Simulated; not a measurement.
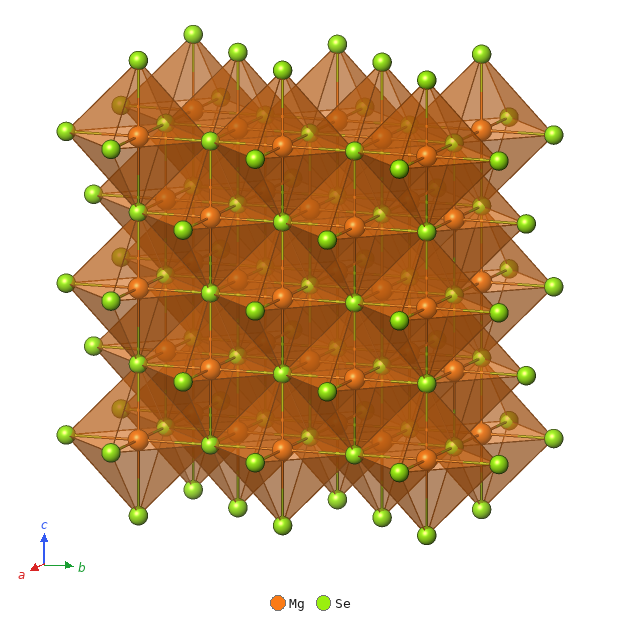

Polyhedra are drawn about Mg (bonds: Mg–Se below 3.1 Å); other atoms are plain spheres.

MgSe (space group Fm-3m, No. 225): the end point of a relaxation with DFT, HSE06, plane waves, PAW.

### What figure surrounds each Mg atom, and what does it share with the other drawn polyhedra?

Mg: MgSe6 octahedron, sharing corners with six neighbours and edges with twelve neighbours.

### How do these polyhedra hang together as a whole?

They form a three-dimensional framework of corner- and edge-sharing octahedra.

### How far apart are the centres of linked polyhedra?

Centre to centre across a shared corner: 5.47 Å; across a shared edge: 3.87 Å.

Run time: the HSE06 relaxation behind this (2 atoms in its input) took 83 s of wall time on one NVIDIA H100 GPU, with 2 threads of AMD EPYC 7R13 (Zen 3). The host was shared, so the time is rough. The program was a development build.
